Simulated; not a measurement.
# Al8O: geometry relaxation (part 2 of 2)

Continued. System: Al8O (slab, 9 atoms in the cell). Method: DFT PBEsol, scalar-relativistic, plane waves, PAW, no spin polarisation; cutoff 420 eV, 12×12×1 k-mesh, Gaussian smearing of 0.1 eV. The structure derives from a Materials Project entry. The input holds or restrains some coordinates. It belongs to a series of runs on one base structure; here: O put at a top Al site.

Geometry of the input (Å; fractional positions):
```
2.8363  0.0000  0.0000
-1.4181  2.4563  0.0000
0.0000  0.0000  35.3138
Al 0.3333  0.6667  0.2407
Al 0.0000  0.0000  0.3067
Al 0.6667  0.3333  0.3727
Al 0.0000  0.0000  0.4387
Al 0.3333  0.6667  0.5042
Al 0.0000  0.0000  0.5704
Al 0.6667  0.3333  0.6368
Al 0.0000  0.0000  0.7041
O  0.0000  0.0000  0.7574
```

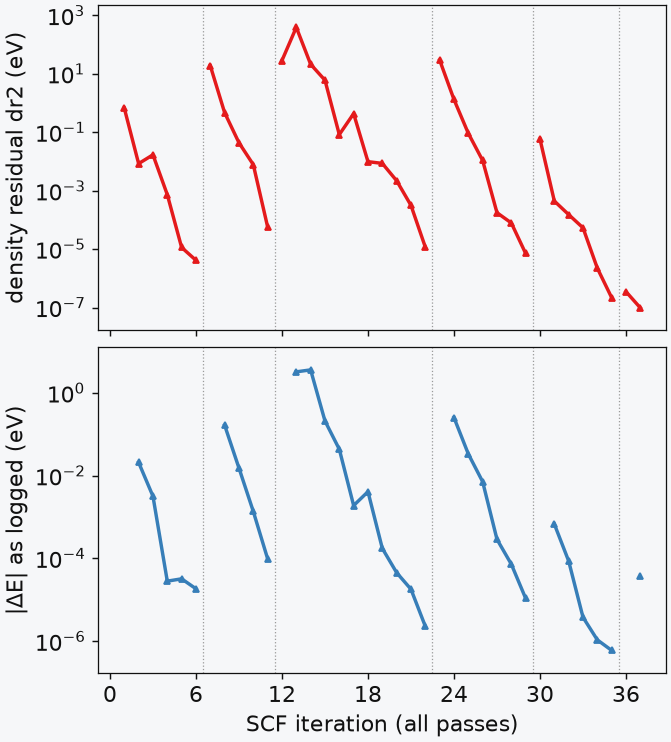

*Convergence of the self-consistent field: density residual dr2 and size of the energy change against the SCF iteration. The dotted lines part the SCF passes of the relaxation: geometry steps, rejected trials and re-solves on a re-selected basis.*

The 6 passes take 2 to 11 iterations each, 37 in all.

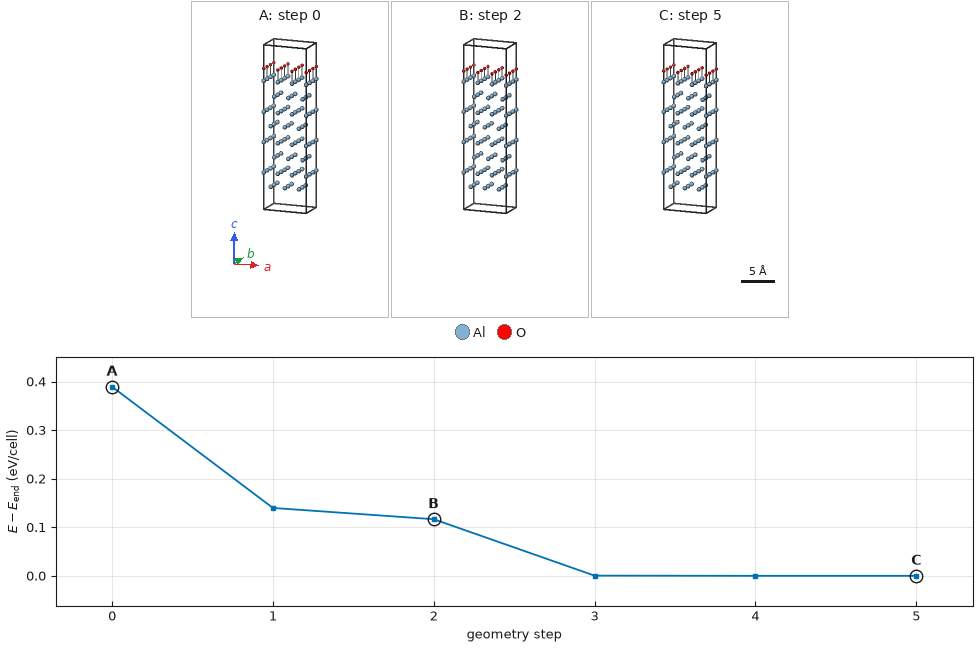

*Frames of the restrained relaxation (ball-and-stick view of the 3 × 3 repeat of the cell, with the vacuum cut short, seen slightly off an axis) above the curves, on which the letters mark them (the first geometry is step 0 here and step 1 in the log).*

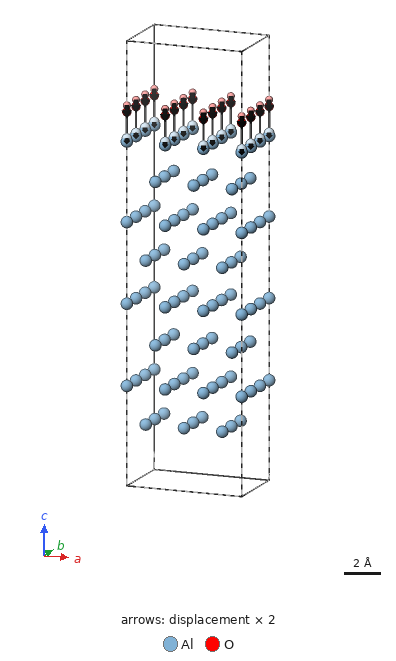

*Start (faint) and end (solid) with the displacements as black arrows, magnified 2 times (ball-and-stick view of the 3 × 3 repeat of the cell, with the vacuum cut short, seen slightly off an axis).*

O9 moves most: 0.38 Å. By element the largest moves are O 0.38 Å, Al 0.17 Å. The cell doesn't change. Among the contacts that change: Al8–O9 1.880 → 1.677 Å. The energy falls by 0.389 eV per cell of the calculation in 5 geometry steps. The largest force component goes from 3 to 0.013 eV/Å. (Atoms are counted from 1 in the order of the input.)

```
WARN: The output density's exchange-correlation potential varies sharply where the density is thin. Do not read a vacuum level from v_tot or v_xc, or from such a field of the output density. On a cell that repeats whose density bears no net charge and no dipole along the vacuum's axis use v_es (v_loc + v_h of the components); under efield.dipole_correction with no amplitude use v_es + v_field, which holds any external_charges[].barrier, or the levels of the report's work_function block, which leave it out; under a non-zero efield.amplitude the vacuum is tilted and has no level; on a cell that repeats and bears such a dipole with no correction it is tilted too, and efield.dipole_correction with no amplitude gives each side of its ramp a level where efield: is served; in a cell that repeats whose density bears a net charge (total_charge, or a fill off its count) it is curved and has none; of a slab under crystal.periodic whose density bears no net charge use v_es, which has a level on each side, short of where the two are joined; of another it falls or rises all the way out and has none; of a slab beside external_charges read slab_vacuum_level instead, which it has where they leave it neutral. The grid or the basis barely resolves most such structure, and the values can differ between equally converged runs; as a rule a tighter scf.convergence.dr2_threshold does not remove it. Where the density itself ripples (under the LDA too) a higher basis.ecutwfc lessens it. The files hold the spikes' plane waves up to the density's cutoff. Files: v_tot_of_output_density and the like, and their columns of v_z.tsv (output.write_potential); v_xc_of_output_density and the like, and their columns of v_comp_z.tsv (output.write_potential_components). Measured: with its Gaussian average of σ = 0.25 Å subtracted twice, the exchange-correlation potential is over 0.1 eV at 3 of the grid points where the equally averaged density (valence and model cores) is under 1e-3 e/Å³, and 0.109 eV at the most among them, at an averaged density of 1.5e-8 e/Å³. The input density's (outcome.potential() and, of a run that writes arrays, v_tot and v_xc) is over 0.1 eV, so measured, at 495 points of its own thin density, 0.154 eV at the most. See output.write_potential in the manual, Limitations
SCF converged after 2 iterations
Free energy (F): -4753.927895 eV
Harris-Foulkes:  -4753.927895 eV  (|F-HF|=3.31e-8)
Internal energy: -4753.897033 eV  (E = F + TS)
E sigma→0 (E₀):  -4753.912464 eV
Entropy (-TS):   -0.030862 eV (-3.429 meV/atom)
Fermi energy:    1.152622 eV
Dipole field:    D = -0.159113 V/Å  (p = -0.216330 e·Å, saw-weighted, corrected)
Work function:   Φ+ = 9.7479 eV   Φ− = 4.1290 eV
Levels:          The Fermi level and band energies are counted from a zero that moves with the ramp; work functions are not
--- Per-component energies (eV) ---
  E_band       = -106.757106
  E_kinetic    = 353.646134
  E_local      = -11468.232498  (includes V_loc(G=0)·N_el)
  E_nonlocal   = 132.833534
  E_hartree    = 5628.833907
  E_xc         = -385.941195
  E_vxc        = -323.718707  (∫ρ·V_xc dr)
  E_paw        = -3789.257252  (= ΣΔE_a)
  E_vpaw       = -63.556715  (= ΣTr[D̂ρ^β])
  E_aug_tail   = 0.002246  (compensation charges beyond the density's cutoff)
  E_efield     = 0.017210  (sawtooth field / dipole correction)
  E_vefield    = 4.585471  (∫n·V_field dr)
  E_ewald      = 4774.012481
  E_core_change = 0.188400  (= ΣΔE_core)
  E_smearing   = -0.030862  (= −TS)
  E_closure    = 0.000000  (closes the sum)
  Σ components = -4753.927895   (vs F -4753.927895, Δ=0.00e0)
--- Forces (eV/Å), atoms counted from 1 ---
  atom   1  Al     0.00000000     0.00000000     0.01666228
  atom   2  Al     0.00000000     0.00000000     0.01550267
  atom   3  Al    -0.00000000    -0.00000000    -0.03166291
  atom   4  Al     0.00000000     0.00000000     0.00406426
  atom   5  Al     0.00000000     0.00000000    -0.00289039
  atom   6  Al     0.00000000     0.00000000     0.00349186
  atom   7  Al    -0.00000000     0.00000000    -0.00116859
  atom   8  Al     0.00000000    -0.00000000     0.00933667
  atom   9  O      0.00000000     0.00000000    -0.01334125
  max |Σ_I F_I| component: 5.39e-6 eV/Å
--- Band table (eV; the first three rows and the last of 19) ---
  k-point 0: bands = ["-15.7560", "-9.9804", "-9.6685", "-9.1748", "-8.4554", "-7.5617", "-6.4736", "-5.2383", "-3.8138", "-2.5363", "-1.2090", "0.0909", "1.5383", "1.5383", "1.6421", "3.3256", "4.7880", "5.7283", "6.7826", "7.9356", "9.2495", "10.5005", "10.7302", "11.8717"]
  k-point 1: bands = ["-15.7044", "-9.8106", "-9.4992", "-9.0065", "-8.2883", "-7.3962", "-6.3101", "-5.0777", "-3.6570", "-2.3986", "-1.0869", "0.1950", "1.2307", "1.4949", "1.8571", "3.4909", "4.9488", "5.8843", "6.9334", "8.0609", "9.2796", "9.4489", "9.8081", "10.0722"]
  k-point 2: bands = ["-15.5600", "-9.3023", "-8.9928", "-8.5028", "-7.7884", "-6.9012", "-5.8217", "-4.5992", "-3.1939", "-1.9983", "-0.7367", "0.3007", "0.8837", "1.3779", "2.2783", "3.9275", "5.3597", "6.0804", "6.5000", "6.6384", "6.9819", "7.4794", "7.6916", "8.3804"]
  k-point 18: bands = ["-14.7973", "-2.1780", "-2.0443", "-2.0380", "-1.9293", "-1.8134", "-1.7986", "-1.5593", "-1.5246", "-1.4428", "-1.1367", "-1.1177", "-0.8999", "-0.6685", "-0.2463", "-0.1530", "0.3850", "0.3903", "0.7073", "0.9357", "1.6715", "2.0475", "2.6710", "2.8047"]
--- Relaxed structure (6 steps of the walk, 6 accepted, 0 SCFs on fresh bases) ---
  F+E_penalty+E_count = -4753.92789510 eV   max|allowed force component| = 1.334e-2 eV/Å
  atoms:
    - { symbol: Al, position: [0.33333333333333326, 0.6666666666666666, 0.24069936559999996] }
    - { symbol: Al, position: [0.0, 0.0, 0.30669452619999993] }
    - { symbol: Al, position: [0.6666666666666667, 0.33333333333333326, 0.37268968669999997] }
    - { symbol: Al, position: [0.0, 0.0, 0.43868484729999996] }
    - { symbol: Al, position: [0.33333333333333326, 0.6666666666666666, 0.504033859424314] }
    - { symbol: Al, position: [-1.3106112293967324e-18, -3.7446035125620792e-19, 0.5697335640451916] }
    - { symbol: Al, position: [0.6666666666666667, 0.33333333333333326, 0.6352564118631799] }
    - { symbol: Al, position: [-9.19480351513925e-18, -2.6270867186112165e-18, 0.6991927913096454] }
    - { symbol: O, position: [-1.992490162690392e-17, -5.692829036258268e-18, 0.7466676965691572] }
```

### Trajectory as extended XYZ (Å, eV, eV/Å), 6 frames, from step=1 to step=6
```
9
Lattice="2.8363 0.0000 0.0000 -1.4181 2.4563 0.0000 0.0000 0.0000 35.3138" Properties=species:S:1:pos:R:3:forces:R:3 step=1 energy=-4753.53864
Al    0.0000    1.6375    8.5000    0.0000   0.0000   0.0069
Al    0.0000    0.0000   10.8305    0.0000   0.0000   0.0175
Al    1.4181    0.8188   13.1611    0.0000   0.0000  -0.0297
Al    0.0000    0.0000   15.4916    0.0000   0.0000   0.0126
Al    0.0000    1.6375   17.8037    0.0000   0.0000   0.0632
Al    0.0000    0.0000   20.1443    0.0000   0.0000  -0.0257
Al    1.4181    0.8188   22.4875    0.0000   0.0000   0.2204
Al    0.0000    0.0000   24.8655    0.0000   0.0000   2.6862
O     0.0000    0.0000   26.7455    0.0000   0.0000  -2.9511
9
Lattice="2.8363 0.0000 0.0000 -1.4181 2.4563 0.0000 0.0000 0.0000 35.3138" Properties=species:S:1:pos:R:3:forces:R:3 step=2 energy=-4753.78813
Al    0.0000    1.6375    8.5000    0.0000   0.0000   0.0059
Al    0.0000    0.0000   10.8305    0.0000   0.0000   0.0172
Al    1.4181    0.8188   13.1611    0.0000   0.0000  -0.0385
Al    0.0000    0.0000   15.4916    0.0000   0.0000   0.0813
Al    0.0000    1.6375   17.8238    0.0000   0.0000  -0.0320
Al    0.0000    0.0000   20.1568    0.0000   0.0000   0.0413
Al    1.4181    0.8188   22.5072    0.0000   0.0000  -0.0894
Al    0.0000    0.0000   24.7613    0.0000   0.0000   2.1645
O     0.0000    0.0000   26.5517    0.0000   0.0000  -2.1509
9
Lattice="2.8363 0.0000 0.0000 -1.4181 2.4563 0.0000 0.0000 0.0000 35.3138" Properties=species:S:1:pos:R:3:forces:R:3 step=3 energy=-4753.81133
Al    0.0000    1.6375    8.5000    0.0000   0.0000   0.0173
Al    0.0000    0.0000   10.8305    0.0000   0.0000   0.0091
Al    1.4181    0.8188   13.1611    0.0000   0.0000  -0.0165
Al    0.0000    0.0000   15.4916    0.0000   0.0000  -0.0016
Al    0.0000    1.6375   17.8057    0.0000   0.0000   0.0874
Al    0.0000    0.0000   20.1628    0.0000   0.0000  -0.0663
Al    1.4181    0.8188   22.4825    0.0000   0.0000   0.0362
Al    0.0000    0.0000   24.7686    0.0000   0.0000  -2.9376
O     0.0000    0.0000   26.3589    0.0000   0.0000   2.8725
9
Lattice="2.8363 0.0000 0.0000 -1.4181 2.4563 0.0000 0.0000 0.0000 35.3138" Properties=species:S:1:pos:R:3:forces:R:3 step=4 energy=-4753.92749
Al    0.0000    1.6375    8.5000    0.0000   0.0000   0.0156
Al    0.0000    0.0000   10.8305    0.0000   0.0000   0.0148
Al    1.4181    0.8188   13.1611    0.0000   0.0000  -0.0309
Al    0.0000    0.0000   15.4916    0.0000   0.0000   0.0168
Al    0.0000    1.6375   17.8044    0.0000   0.0000  -0.0035
Al    0.0000    0.0000   20.1290    0.0000   0.0000  -0.0105
Al    1.4181    0.8188   22.4425    0.0000   0.0000   0.0065
Al    0.0000    0.0000   24.7025    0.0000   0.0000   0.1184
O     0.0000    0.0000   26.3833    0.0000   0.0000  -0.1269
9
Lattice="2.8363 0.0000 0.0000 -1.4181 2.4563 0.0000 0.0000 0.0000 35.3138" Properties=species:S:1:pos:R:3:forces:R:3 step=5 energy=-4753.92789
Al    0.0000    1.6375    8.5000    0.0000   0.0000   0.0167
Al    0.0000    0.0000   10.8305    0.0000   0.0000   0.0155
Al    1.4181    0.8188   13.1611    0.0000   0.0000  -0.0317
Al    0.0000    0.0000   15.4916    0.0000   0.0000   0.0041
Al    0.0000    1.6375   17.7993    0.0000   0.0000  -0.0029
Al    0.0000    0.0000   20.1194    0.0000   0.0000   0.0034
Al    1.4181    0.8188   22.4333    0.0000   0.0000  -0.0010
Al    0.0000    0.0000   24.6911    0.0000   0.0000   0.0096
O     0.0000    0.0000   26.3676    0.0000   0.0000  -0.0135
9
Lattice="2.8363 0.0000 0.0000 -1.4181 2.4563 0.0000 0.0000 0.0000 35.3138" Properties=species:S:1:pos:R:3:forces:R:3 step=6 energy=-4753.92789
Al    0.0000    1.6375    8.5000    0.0000   0.0000   0.0167
Al    0.0000    0.0000   10.8305    0.0000   0.0000   0.0155
Al    1.4181    0.8188   13.1611    0.0000   0.0000  -0.0317
Al    0.0000    0.0000   15.4916    0.0000   0.0000   0.0041
Al    0.0000    1.6375   17.7993    0.0000   0.0000  -0.0029
Al    0.0000    0.0000   20.1194    0.0000   0.0000   0.0035
Al    1.4181    0.8188   22.4333    0.0000   0.0000  -0.0012
Al    0.0000    0.0000   24.6911    0.0000   0.0000   0.0093
O     0.0000    0.0000   26.3676    0.0000   0.0000  -0.0133
```

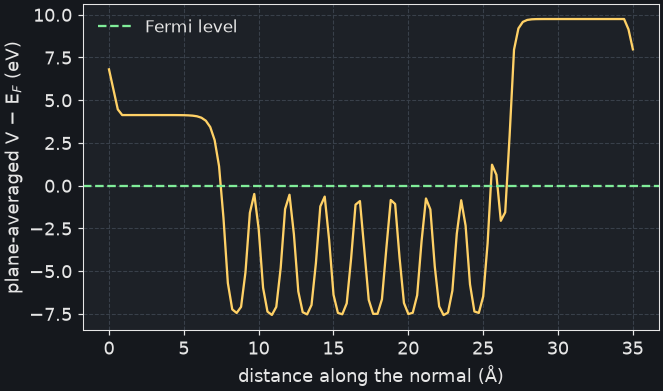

*Plane average of the electrostatic potential energy of an electron across the cell, from the Fermi level.*

The vacuum level lies 9.75 eV above the Fermi level on the upper side and 4.13 eV on the lower.

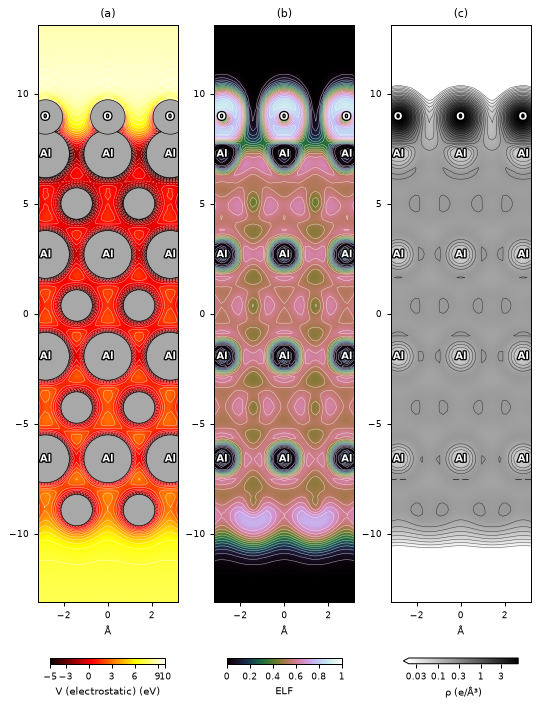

*(a) electrostatic potential energy of an electron; (b) electron localisation function; (c) valence charge density (pseudo) on the (11̄0) plane of the calculation cell, a cut from vacuum to vacuum. Grey discs, where drawn, cover atomic cores.*

Al–O (1.68 Å): ρ is about 0.94 e/Å³ halfway; the ELF is about 0.80 at the midpoint. The density dies away to nearly zero in the vacuum. In a PAW calculation such maps are meaningful between the atoms, not at the nuclei.

### Results in brief

```csv
quantity,value
outcome,converged under the restraints of the input
electrons treated,30
free energy,−4753.9279 eV
"work function, top face",9.75 eV
"work function, bottom face",4.13 eV
Fermi energy,1.153 eV
gap on the k-point mesh,none (metallic)
final volume,246.02 Å³
work function (upper face),9.75 eV
"largest force (length of the vector) at the end, held atoms and coordinates included",0.032 eV/Å
wall time,48 s (CPU time 92 s)
peak memory,0.5 GiB
```

### Remarks

The program warns: the exchange-correlation potential is rough where the density is thin.

Hardware: 2 threads of Intel Xeon at 2.7 GHz. The host was shared with other jobs. The program was a development build.
